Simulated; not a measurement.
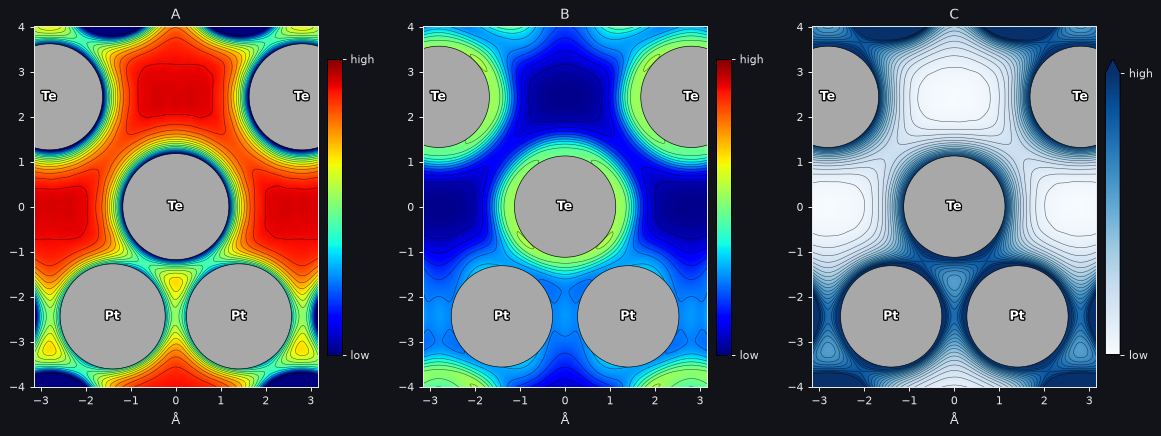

TePt: 3 fields on the (110) plane of the conventional cell, with unlabelled colour scales. Grey discs cover the atomic cores.

Space group P6₃/mmc.

Method: DFT r2SCAN, scalar-relativistic, plane waves, PAW.

> The panels show electron localisation function, electrostatic potential energy of an electron and valence pseudo-density in some order. Assign them.

Panel A: electrostatic potential energy of an electron (low next to the atoms, rising into the space between them). Panel B: electron localisation function. Panel C: valence pseudo-density. From the grid: Te–Pt (2.82 Å): ρ at the midpoint is about 0.38 e/Å³; the ELF is about 0.40 at the midpoint and 0.25 at its lowest between the atoms (no localised pair shows between them).

Cost: the run behind this (4 atoms in its input) took 75 s of wall time on one thread of Intel Xeon 6975P-C (Granite Rapids), with a peak memory of 0.83 GiB. The host was shared, and the program was a development build.
